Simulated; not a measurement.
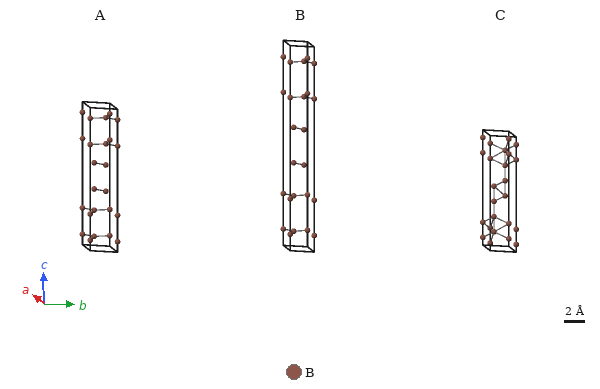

3 geometries from one relaxation of solid B (a generated structure, set up in R-3m) (coarse preliminary run), in shuffled order. A ball-and-stick model of the conventional cell (3 times the calculation's cell), seen from a free direction. Lengths and directions refer to the drawn axes.

Case: C → B on all its sites, cell and atoms relaxed.

These are results of DFT LDA, scalar-relativistic, plane waves, PAW, not measurements. Settings: plane-wave cutoff 420 eV; k-point mesh 12 × 12 × 12; occupations gaussian; smearing width 0.1 eV; no spin polarisation; cell and atoms relaxed; force threshold 0.05 eV/Å; at most 60 steps.

Put them in the order of the run, from the start to the converged end.

Answer. B, A, C. They are steps 0, 7, 20, at +7.030 eV per cell of the calculation, +3.802 eV per cell of the calculation relative to the last. After 18 accepted moves (20 points after the start) the energy has fallen by 7.030 eV per cell of the calculation. The largest force component goes from 0.033 to 0.012 eV/Å. Pressure: 48.17 GPa at the start and 0.12 GPa at the end. The line search rejected the trial step at point 17 of the run, counted from 0. At 1 point the geometry stayed and the basis and grid were re-selected for the new cell (energy shift of 7.4 meV per cell of the calculation at most each time). The largest moves relative to the cell, 0.68 Å, are those of B atoms. The volume changes by −34.3 %, with a = b 2.599 → 2.810 Å (+8.2 %), c 22.030 → 12.365 Å (−43.9 %). Some distances before and after: B–B 4.089 → 1.799 Å, B–B 3.804 → 1.628 Å, B–B 3.539 → 1.643 Å, B–B 1.500 → 1.832 Å. New near contacts form: B–B (3.54 → 1.64 Å), B–B (3.80 → 1.63 Å), B–B (4.09 → 1.80 Å). Bond angles that change, for instance: B–B–B 120.0° → 100.2°. The space group stays R-3m (No. 166). The run took 3.7 min on 1 thread of Arm Neoverse N1 (shared host), peak memory 0.36 GiB.
